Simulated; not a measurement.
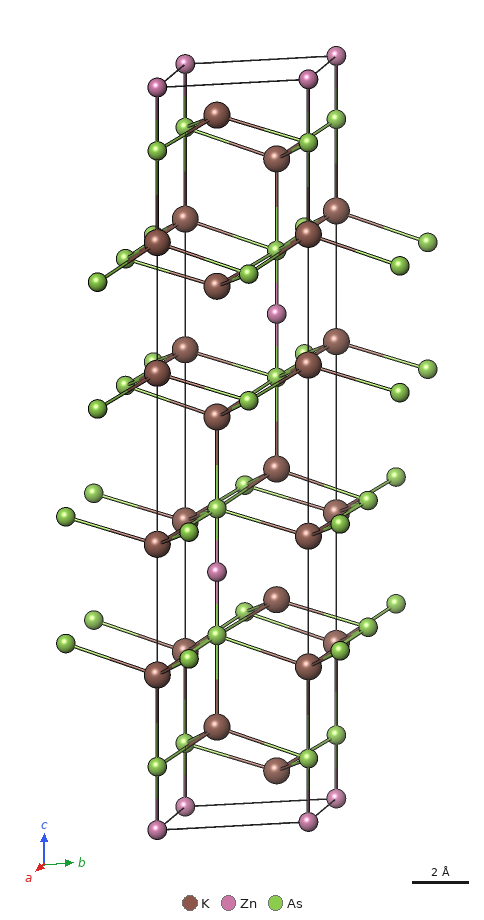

We look at a ball-and-stick model of the crystal slightly off an axis. Atoms at the boundary of the conventional unit cell (the box) are drawn once for each face, edge or corner they touch. Some neighbours outside the box are added. Cell: a = 5.78 Å, b = 5.78 Å, c = 26.98 Å, α = 90.00°, β = 90.00°, γ = 120.00°.

Note that this is a measured structure from the Crystallography Open Database, scaled to 101.2 % of the listed volume, and that it hasn't been relaxed. It went into a calculation with the program.

Caption:

Formula: K4ZnAs2. Space group: R-3m (No. 166). Lattice: rhombohedral (trigonal R). The cell holds 21 atoms (12 K, 3 Zn, 6 As), Z = 3. Zn is surrounded by two As in a linear arrangement at about 2.3 Å. Each As atom has seven K and one Zn in a distorted cubic arrangement (about 3.3 to 3.5 Å to K, 2.3 Å to Zn) around it. K takes two kinds of site: 6c with four As in a tetrahedral arrangement at about 3.3 to 3.5 Å; 6c with three As in a trigonal pyramidal arrangement at about 3.5 Å. With all bonds counted the structure is a three-dimensional framework. Leaving out the bonds to K, what remains is separate ZnAs2 groups.

Method used: unnamed code, DFT, PAW plane waves, r2SCAN. It ran with a 500 eV plane-wave basis, k-points about 0.26 Å⁻¹ apart, Gaussian smearing of 0.11 eV, no spin polarisation.

How large a gap does the method give, if there is one?

A semiconductor at this level, with a gap of 1.09 eV on the k-mesh.

What does a Bader analysis give?

K +0.76 e; Zn +0.02 e; As -1.53 e.

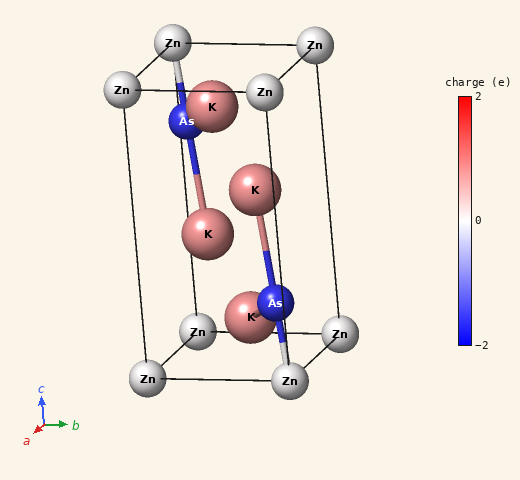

The atoms coloured by those charges. The run's cell of 7 atoms is drawn in a reduced setting, so axes and origin can differ from the first picture.

Is the structure in equilibrium?

No. The largest force is 0.13 eV/Å, on As. The pressure is -0.4 GPa, so the cell would contract.

Timing: the run behind this (7 atoms in its input) took 1.9 min (wall time) on one thread (processor not recorded). The program was a development build.
